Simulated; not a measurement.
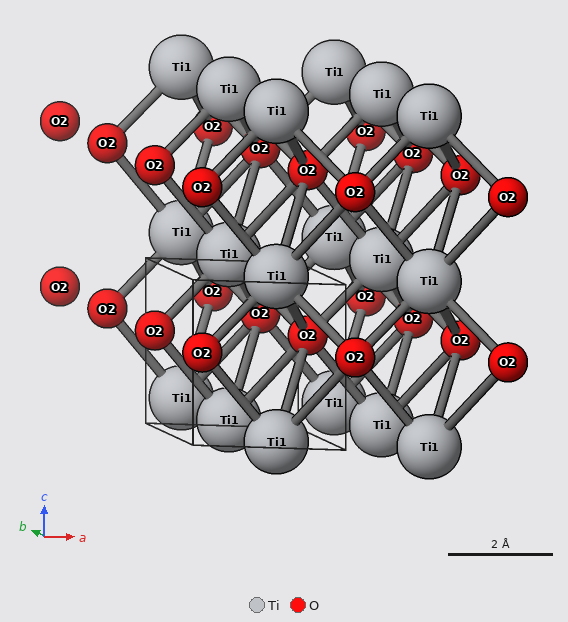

**Figure 1.** The structure as given in the input (ball-and-stick view of the cell of the calculation, repeated 2 × 3 × 2, seen slightly off an axis; atoms are numbered from 1 in the order of the input). An atom can appear more than once, as a periodic image.

## Mending a geometry relaxation on TiO

System: TiO (2 atoms in the cell).
Method of the first run: DFT r2SCAN, scalar-relativistic, plane waves, PAW, no spin polarisation.

The structure derives from an entry of the Crystallography Open Database. The run did not end well. Text and figures count atoms from 1; the logs count them from 0 in places.

**Input file, the first run**
```yaml
crystal:
  lattice:
    - [3.0309987015, 0.0, 0.0]
    - [-1.5154993507, 2.6249218743, 0.0]
    - [0.0, 0.0, 3.2377]
  atoms:
    - { symbol: Ti, position: [0.6465867432, 0.3285500239, -0.0039764974] }
    - { symbol: O, position: [0.0695383463, 0.0278028504, 0.5587958749] }
basis:
  ecutwfc: 500
kpoints:
  mp_grid: { grid: [6, 6, 6] }
hamiltonian:
  xc: r2scan
scf:
  occupations: { method: gaussian, width: 0.01 }
output:
  forces: true
  stress: true
  eigenvalues: true
relax:
  adjacent_minimum: "off"
  f_tol: 0.005
  max_steps: 2
  cell: { stress_tol: 0.05 }
```

Command:
```bash
dft run input.yaml --threads 1 --pin off --max-ram 2560MiB --backend cpu --events-out ev --progress --plain --runs-dir out
```

Hardware: 1 thread of Intel Xeon (Sapphire Rapids), 192 GiB of memory available, shared host.

**Output, shortened to warnings, some set-up lines, iterations and results (the first run)**
```
Error: variable-cell relaxation did not converge after 2 steps: max|allowed force component| = 6.95e-1 eV/Å (threshold 5.0e-3), largest principal stress residual = 3.69e1 GPa on the free part of the cell (threshold 5.0e-2). Raise `relax.max_steps` over both its present limit and 2, loosen the thresholds, or start from a cell closer to the target (`relax.cell.p_target` or …
Basis set: ecut = 500 eV, 647 PW (Γ), exchange–correlation on 96×96×96 points (64 copies of the dense FFT grid, shifted against one another)
Symmetry: 1 space group operations
k-points: 112 of 216 (time reversal used)
Initial density: superposition of atomic densities (neutral atoms: chi_scale 0, normalization atom), corrected by the library's trained network
[...]
SCF iter   1: F=—  HF=-3074.550600 eV  |F-HF|=—  |Δ(HF+E_count)|=         —  Δρ=2.60e-2  dr2=2.03e-1  dr2_τ=7.07e-2  ethr=1.77e-3  ⟨swp⟩=4.4  Hψ=6739  notcnv=0
SCF iter   2: F=—  HF=-3074.642497 eV  |F-HF|=—  |Δ(HF+E_count)|=   9.19e-2  Δρ=3.21e-2  dr2=2.50e-1  dr2_τ=3.04e-2  ethr=1.13e-3  ⟨swp⟩=2.8  Hψ=3671  notcnv=0
SCF iter   3: F=—  HF=-3074.595246 eV  |F-HF|=—  |Δ(HF+E_count)|=   4.73e-2  Δρ=5.90e-3  dr2=4.98e-3  dr2_τ=5.22e-4  ethr=1.13e-3  ⟨swp⟩=2.0  Hψ=2810  notcnv=0
SCF iter   4: F=—  HF=-3074.597319 eV  |F-HF|=—  |Δ(HF+E_count)|=   2.07e-3  Δρ=2.86e-3  dr2=9.94e-4  dr2_τ=2.05e-4  ethr=2.76e-5  ⟨swp⟩=2.3  Hψ=2364  notcnv=0
SCF iter   5: F=—  HF=-3074.597655 eV  |F-HF|=—  |Δ(HF+E_count)|=   3.36e-4  Δρ=5.23e-4  dr2=9.28e-5  dr2_τ=4.27e-6  ethr=5.52e-6  ⟨swp⟩=2.1  Hψ=2356  notcnv=0
[... 12 lines ...]
SCF iter   8: F=—  HF=-3075.231789 eV  |F-HF|=—  |Δ(HF+E_count)|=   1.16e-8  Δρ=2.51e-6  dr2=4.78e-10  dr2_τ=7.00e-11  ethr=1.58e-10  ⟨swp⟩=2.8  Hψ=2424  notcnv=0
SCF iter   9: F=—  HF=-3075.231789 eV  |F-HF|=—  |Δ(HF+E_count)|=  5.07e-10  Δρ=6.42e-7  dr2=3.82e-11  dr2_τ=5.30e-12  ethr=2.66e-12  ⟨swp⟩=2.8  Hψ=2440  notcnv=0
SCF iter  10: F=-3075.231789 eV  HF=-3075.231789 eV  |F-HF|=0.00e0  |Δ(HF+E_count)|=  2.91e-11  Δρ=1.28e-7  dr2=1.60e-12  dr2_τ=2.10e-13  ethr=1.00e-12  ⟨swp⟩=5.2  Hψ=5413  …
SCF 2 converged in 10 iterations: F = -3075.231789 eV  dr2 = 1.60e-12
relax step   2: F+E_penalty+E_count = -3075.23178877 eV  Δ(F+E_penalty+E_count) = -6.342e-1 eV  max|allowed force component| = 6.955e-1 eV/Å  Δτ_max = 0.0378 Å  P = -26.530 …
Step failed. What follows is not a result of the run: it is the report of the last solve that finished, which converged after 10 SCF iterations.
Free energy (F): -3075.231789 eV
Harris-Foulkes:  -3075.231789 eV  (|F-HF|=0.00e0)
Internal energy: -3075.231789 eV  (E = F + TS)
E sigma→0 (E₀):  -3075.231789 eV
Fermi energy:    13.775232 eV
--- Per-component energies (eV) ---
  E_band       = -166.557919
  E_kinetic    = 445.973305
  E_local      = -1037.694917  (includes V_loc(G=0)·N_el)
  E_nonlocal   = 54.793892
  E_hartree    = 404.337427
  E_xc         = -166.125500
  E_vxc        = -238.046752  (∫ρ·V_xc dr)
  E_paw        = -1216.094334  (= ΣΔE_a)
  E_vpaw       = -216.110493  (= ΣTr[D̂ρ^β])
  E_aug_tail   = 0.000675  (compensation charges beyond the density's cutoff)
  E_vtau       = 15.851504  (kinetic-family band-sum trace: ∫τ·v_τ [+ j·A + Jᵃ·Aᵃ] dr)
  E_ewald      = -1560.136938
  E_core_change = -0.285398  (= ΣΔE_core)
  E_smearing   = -0.000000  (= −TS)
  E_closure    = 0.000000  (closes the sum)
  Σ components = -3075.231789   (vs F -3075.231789, Δ=0.00e0)
--- Forces (eV/Å), atoms counted from 1 ---
  atom   1  Ti     0.69404879     0.31593506     0.69543705
  atom   2  O     -0.69404037    -0.31594245    -0.69547065
  max |Σ_I F_I| component: 3.36e-5 eV/Å
--- Stress (GPa, compression-positive) ---
      -22.179915      -0.992283       3.999016
       -0.992282     -22.093895       1.918201
        3.999016       1.918201     -35.657447
  P = ⅓ Tr σ = -26.6438 GPa (-266.438 kbar)
End of that report.
Error: variable-cell relaxation did not converge after 2 steps: max|allowed force component| = 6.95e-1 eV/Å (threshold 5.0e-3), largest principal stress residual = 3.69e1 GPa on the free part of the cell (threshold 5.0e-2). Raise `relax.max_steps` over both its present limit and 2, loosen the …
```

### Diagnose this run and give a change of the input that cures it.

The run did not converge: “variable-cell relaxation did not converge after 2 steps: max|allowed force component| = 6.95e-1 eV/Å (threshold 5.0e-3), largest principal stress residual = 3.69e1 GPa on the free part of the cell (threshold 5.0e-2). Raise `relax.max_steps` over both its present limit and 2, loosen the thresholds, or start from a cell closer to the target (`relax.cell.p_target` or `relax.cell.sigma_target`) …” Its last values aren't those of a finished run.

A run of the same system that converges differs from this input as follows (lines with − go, lines with + come):
```diff
-  max_steps: 2
+  max_steps: 100
```

**Output, shortened to warnings, some set-up lines, iterations and results (the second run)**
```
Basis set: ecut = 500 eV, 647 PW (Γ), exchange–correlation on 96×96×96 points (64 copies of the dense FFT grid, shifted against one another)
Symmetry: 1 space group operations
k-points: 112 of 216 (time reversal used)
Initial density: superposition of atomic densities (neutral atoms: chi_scale 0, normalization atom), corrected by the library's trained network
[...]
SCF iter   1: F=—  HF=-3074.550600 eV  |F-HF|=—  |Δ(HF+E_count)|=         —  Δρ=2.60e-2  dr2=2.03e-1  dr2_τ=7.07e-2  ethr=1.77e-3  ⟨swp⟩=4.4  Hψ=6739  notcnv=0
SCF iter   2: F=—  HF=-3074.642497 eV  |F-HF|=—  |Δ(HF+E_count)|=   9.19e-2  Δρ=3.21e-2  dr2=2.50e-1  dr2_τ=3.04e-2  ethr=1.13e-3  ⟨swp⟩=2.8  Hψ=3671  notcnv=0
SCF iter   3: F=—  HF=-3074.595246 eV  |F-HF|=—  |Δ(HF+E_count)|=   4.73e-2  Δρ=5.90e-3  dr2=4.98e-3  dr2_τ=5.22e-4  ethr=1.13e-3  ⟨swp⟩=2.0  Hψ=2810  notcnv=0
SCF iter   4: F=—  HF=-3074.597319 eV  |F-HF|=—  |Δ(HF+E_count)|=   2.07e-3  Δρ=2.86e-3  dr2=9.94e-4  dr2_τ=2.05e-4  ethr=2.76e-5  ⟨swp⟩=2.3  Hψ=2364  notcnv=0
SCF iter   5: F=—  HF=-3074.597655 eV  |F-HF|=—  |Δ(HF+E_count)|=   3.36e-4  Δρ=5.23e-4  dr2=9.28e-5  dr2_τ=4.27e-6  ethr=5.52e-6  ⟨swp⟩=2.1  Hψ=2356  notcnv=0
[... 50 lines ...]
SCF iter   6: F=—  HF=-3075.802346 eV  |F-HF|=—  |Δ(HF+E_count)|=   4.72e-9  Δρ=2.38e-6  dr2=2.37e-10  dr2_τ=3.01e-10  ethr=5.81e-11  ⟨swp⟩=2.1  Hψ=1976  notcnv=0
SCF iter   7: F=—  HF=-3075.802346 eV  |F-HF|=—  |Δ(HF+E_count)|=  3.88e-10  Δρ=1.01e-6  dr2=7.35e-11  dr2_τ=2.70e-11  ethr=1.32e-12  ⟨swp⟩=2.1  Hψ=2010  notcnv=0
SCF iter   8: F=-3075.802346 eV  HF=-3075.802346 eV  |F-HF|=5.91e-12  |Δ(HF+E_count)|=  1.77e-11  Δρ=2.73e-7  dr2=6.73e-12  dr2_τ=1.09e-12  ethr=1.00e-12  ⟨swp⟩=4.5  Hψ=5970  …
SCF 7 converged in 8 iterations: F = -3075.802346 eV  dr2 = 6.73e-12
relax step   7: F+E_penalty+E_count = -3075.80234645 eV  Δ(F+E_penalty+E_count) = +5.182e-3 eV  max|allowed force component| = 1.464e-4 eV/Å  Δτ_max = 0.0000 Å  P = +0.002 …
basis re-selected at this cell: Δ(F+E_penalty+E_count) = +5.182e-3 eV, ΔP = -0.007 GPa vs the last step (what re-selecting the basis moved, of the pressure what is left beyond the Pulay correction that the steps carried, after the strain that the cell walked since its last selection, with what the …
SCF converged after 8 iterations
Free energy (F): -3075.802346 eV
Harris-Foulkes:  -3075.802346 eV  (|F-HF|=5.91e-12)
Internal energy: -3075.802346 eV  (E = F + TS)
E sigma→0 (E₀):  -3075.802346 eV
Entropy (-TS):   -0.000000 eV (-0.000 meV/atom)
Fermi energy:    17.305265 eV
--- Per-component energies (eV) ---
  E_band       = -113.114101
  E_kinetic    = 454.012603
  E_local      = -896.698730  (includes V_loc(G=0)·N_el)
  E_nonlocal   = 55.113872
  E_hartree    = 358.895970
  E_xc         = -168.425853
  E_vxc        = -241.104316  (∫ρ·V_xc dr)
  E_paw        = -1217.401674  (= ΣΔE_a)
  E_vpaw       = -217.986503  (= ΣTr[D̂ρ^β])
  E_aug_tail   = 0.001172  (compensation charges beyond the density's cutoff)
  E_vtau       = 15.755854  (kinetic-family band-sum trace: ∫τ·v_τ [+ j·A + Jᵃ·Aᵃ] dr)
  E_ewald      = -1661.014309
  E_core_change = -0.285398  (= ΣΔE_core)
  E_smearing   = -0.000000  (= −TS)
  E_closure    = -0.000000  (closes the sum)
  Σ components = -3075.802346   (vs F -3075.802346, Δ=0.00e0)
--- Forces (eV/Å), atoms counted from 1 ---
  atom   1  Ti    -0.00015005     0.00007277     0.00005258
  atom   2  O      0.00014271    -0.00007753    -0.00003232
  max |Σ_I F_I| component: 2.03e-5 eV/Å
--- Stress (GPa, compression-positive) ---
        0.014405       0.016075       0.002207
        0.016075       0.009974       0.000500
        0.002207       0.000500      -0.017340
  P = ⅓ Tr σ = 0.0023 GPa (0.023 kbar)
--- Relaxed structure (6 steps of the walk, 6 accepted, 1 SCFs on fresh bases) ---
  F+E_penalty+E_count = -3075.80234645 eV   max|allowed force component| = 1.464e-4 eV/Å   (the final SCF, on the basis selected at the relaxed cell)
  cell:  # Å, volume = 19.1828 Å³
    - [2.800995888984001, -0.0037533893211566865, -1.6347841822978538e-5]
    - [-1.4037484749481643, 2.428650336729694, 5.081975558102919e-6]
    - [-1.7462695528065904e-5, -3.813748351064916e-6, 2.8220909211225456]
  atoms:
    - { symbol: Ti, position: [0.6914035376748975, 0.34484062381247477, 0.02740927697392797] }
[...]
```

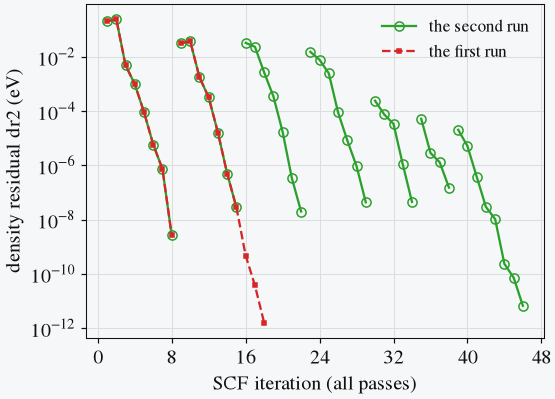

**Figure 2.** Convergence of the two runs: density residual dr2 against the SCF iteration. A break in a curve parts two SCF passes. The second run takes 46 iterations in all, and the first run stops after 18.

**The two runs side by side**

| quantity | the first run | the second run |
| --- | --- | --- |
| outcome | not converged | converged |
| free energy per atom (eV) | – | −1537.9012 |
| gap on the mesh (eV) | – | 0.04 |
| pressure (GPa) | – | 0.00 |
| volume per atom (Å³) | – | 9.59 |
| largest force (eV/Å) | – | 0.000 |
| SCF iterations | – | 46 |
| irreducible k-points | – | 112 |
| wall time (shared host) | 15 s | 51 s |
